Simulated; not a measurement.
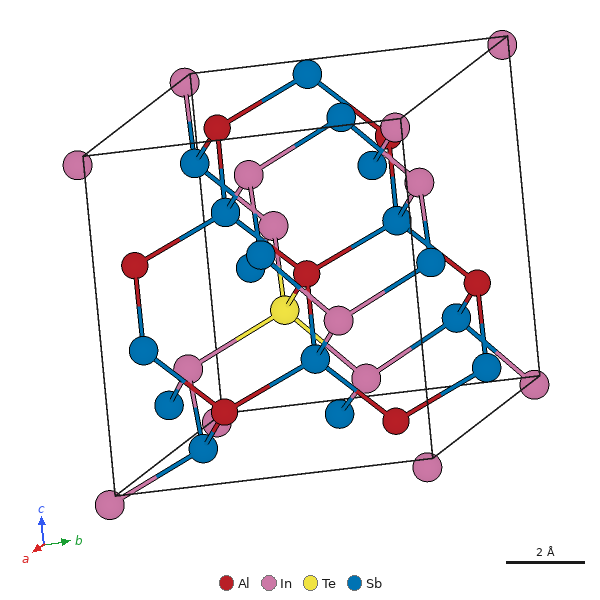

The crystal in a ball-and-stick representation, seen slightly off an axis. The supercell is drawn as a box. The host is AlInSb₂, in a cell of 28 sites, and the cell is neutral.

How does this supercell depart from the perfect host?

Answer. Tellurium on an antimony site (a substitutional impurity). It is bonded to three In and one Al in a distorted tetrahedral arrangement (about 2.9 Å to In, 2.7 Å to Al).

All computed values are from DFT PBE, scalar-relativistic, plane waves, PAW. Settings: an energy cutoff of 420 eV, the zone sampled with 2×2×2 points, Gaussian smearing of 0.02 eV, collinear spins.

Is the defect spin-polarised?

Answer. No net moment in this solution.

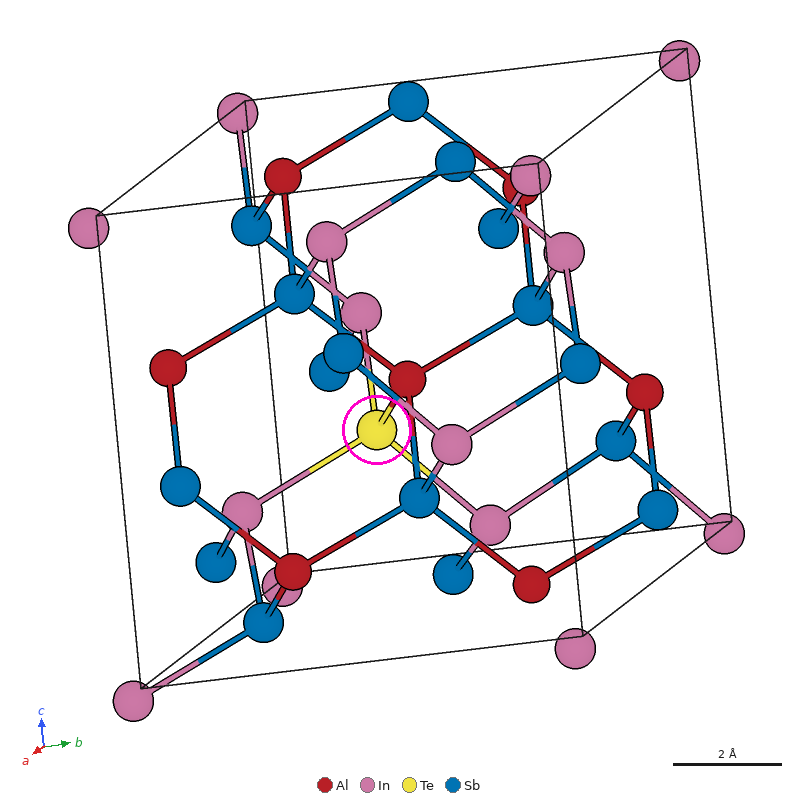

The same cell with a ring at the defect's site.

The atoms were relaxed in the host's cell with the program, DFT PBE, scalar-relativistic, plane waves, PAW.

Time and hardware: the PBE relaxation behind this (28 atoms in its input) took 4.8 min (wall time) on 4 threads of Intel Xeon Platinum 8259CL (Skylake/Cascade Lake), with a peak memory of 3.5 GiB. The machine was shared with other jobs. The program was a development build.
